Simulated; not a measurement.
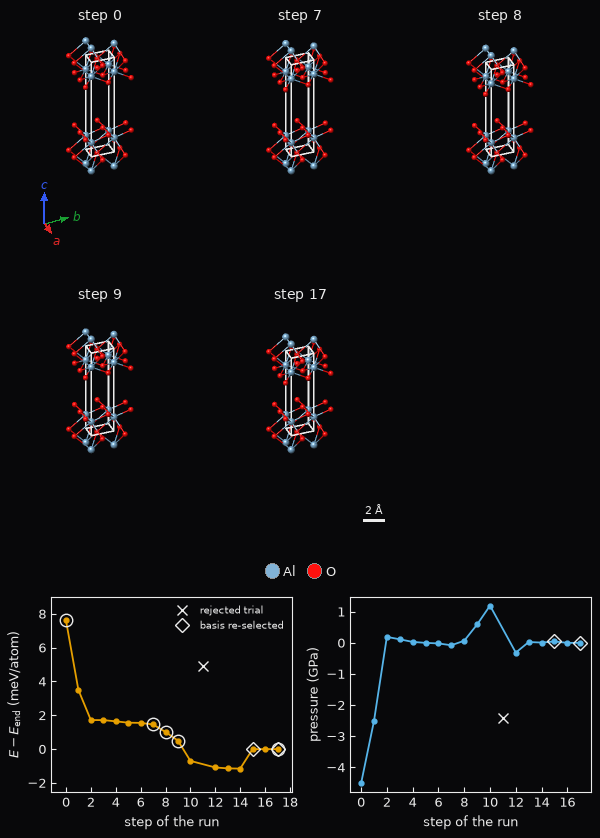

Frames of a relaxation of solid Al$_{2}$O$_{3}$ (set up in P-6m2), marked on the history of the run. Style: ball-and-stick. Shown: the cell of the calculation, slightly off an axis.

The run lets cell and atoms move.

All numbers below come from Kohn-Sham DFT of a periodic cell, r2SCAN, built-in PAW.

Input
```yaml
crystal:
  lattice:
    - [2.8843249483, 0.0, 0.0]
    - [-1.4421624742, 2.497898678, 0.0]
    - [0.0, 0.0, 9.33675446]
  atoms:
    - { symbol: Al, position: [0.0, 0.0, 0.85000767] }
    - { symbol: Al, position: [0.0, 0.0, 0.14999233] }
    - { symbol: O, position: [0.3333333333, 0.6666666667, 0.77768308] }
    - { symbol: O, position: [0.6666666667, 0.3333333333, 0.0] }
    - { symbol: O, position: [0.3333333333, 0.6666666667, 0.22231692] }
hamiltonian:
  xc: r2scan
  pseudopotentials: { kind: paw }
kpoints:
  mp_grid: { grid: [11, 11, 3] }
scf:
  occupations: { method: fermi_dirac, width: 0.05 }
output:
  forces: true
  stress: true
  eigenvalues: true
relax:
  f_tol: 0.01
  max_steps: 40
  cell: { stress_tol: 0.05 }
```

Command:
```bash
dft run input.yaml --threads 2 --pin off --max-ram 5632MiB --backend cpu --events-out ev --progress --plain --runs-dir out
```

> What happens along the run?

The largest moves relative to the cell, 0.35 Å, are those of O atoms. Largest moves by element: O 0.35 Å, Al 0.24 Å. The drawn cell changes as follows: a = b 2.884 → 2.856 Å (−1.0 %), c 9.337 → 7.662 Å (−17.9 %); the volume changes by −19.6 %. Some distances before and after: Al–O 2.176 → 2.154 Å, Al–O 1.797 → 1.779 Å. The space group stays P-6m2 (No. 187). The energy falls by 7.6 meV per atom in 14 accepted moves (17 points after the start). Largest force component: 0.39 eV/Å at the start, under 0.0001 eV/Å at the end. Pressure: −4.52 GPa at the start and 0.00 GPa at the end. The line search rejected the trial step at point 11 of the run, counted from 0. At 2 points the geometry stayed and the basis and grid were re-selected for the new cell (energy shift of 1.2 meV per atom at most each time). Energy changes below include the shifts from bases selected anew. From step 0 to 7: O atoms move most (0.03 Å), volume −4.6 %, energy −6.2 meV per atom. From step 7 to 8: O atoms move most (0.10 Å), volume −5.0 %, energy −0.4 meV per atom. From step 8 to 9: O atoms move most (0.10 Å), volume −5.3 %, energy −0.5 meV per atom. From step 9 to 17: O atoms move most (0.14 Å), volume −6.4 %, energy −0.5 meV per atom.

```csv
step,"E − E(0), meV/atom","largest force component, eV/Å","pressure, GPa","volume, Å³/atom",note
0,0.00,0.3942,-4.52,13.454,
1,-4.11,0.2380,-2.52,13.321,
2,-5.89,0.0707,0.19,13.123,
3,-5.89,0.1123,0.11,13.124,
4,-5.97,0.0186,0.03,13.126,
5,-6.05,0.0112,0.00,13.001,
6,-6.06,0.0020,-0.02,12.985,
7,-6.15,0.0398,-0.08,12.835,
8,-6.59,0.1293,0.07,12.198,
9,-7.11,0.2096,0.59,11.556,
10,-8.30,0.1018,1.20,10.857,
11,-2.70,0.5064,-2.41,11.494,rejected
12,-8.69,0.0538,-0.31,10.883,
13,-8.75,0.0194,0.03,10.853,
14,-8.76,0.0023,0.01,10.821,
15,-7.61,0.0036,0.04,10.821,"same geometry, new basis"
16,-7.61,0.0001,0.00,10.822,
17,-7.61,0.0001,0.00,10.822,"same geometry, new basis"
```
